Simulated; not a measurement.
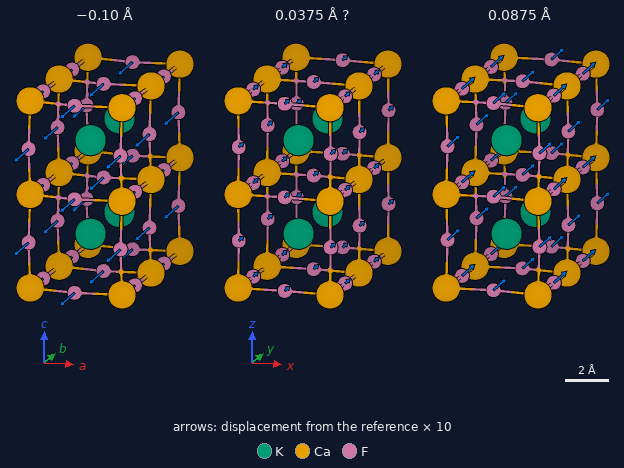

Energy scan for solid KCaF$_{3}$ (Pm-3m), in which the whole F sublattice is shifted rigidly, along Cartesian [1 1 1], all else fixed. A ball-and-stick model of the cell of the calculation, repeated 1 × 2 × 2 with one cell outlined, seen slightly off an axis. Blue arrows: displacements from the reference.

Computed with DFT LDA, scalar-relativistic, plane waves, PAW. (plane-wave cutoff 420 eV; k-point mesh 6 × 6 × 6; occupations gaussian; smearing width 0.05 eV; no spin polarisation). Energies (free energies at the smearing named) are counted from the cell as listed in its source, which wasn't relaxed.

```csv
displacement (Å),energy change (meV/cell)
−0.1000,26.9
−0.0500,6.7
0.0000,0.0
0.0125,0.4
0.0250,1.7
0.0375,?
0.0625,10.5
0.0750,15.1
0.0875,20.6
```

**One row is withheld. What is its energy?**

A straight line between the two neighbours gives 4.6 meV/cell. A cubic through the four nearest rows (0.0125, 0.0250, 0.0625, 0.0750) gives, with Lagrange weights, (−0.3000)(0.4) + (1.0000)(1.7) + (0.5000)(10.5) + (−0.2000)(15.1) = 3.8 meV/cell. The calculation gives 3.8 meV/cell, so the cubic is right to the digits shown and the straight line 0.8 meV/cell too high, as the curve bends upwards here.

The whole profile:

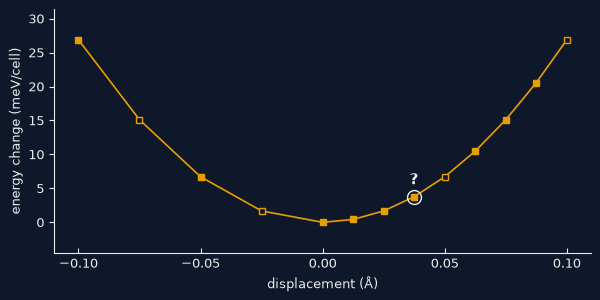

Timing: 9 of the runs behind this (LDA single point; inputs of 5 atoms) needed 1.9 to 4.6 s of wall time each (median 4.6 s), on one thread (processor not recorded). The program was a development build.
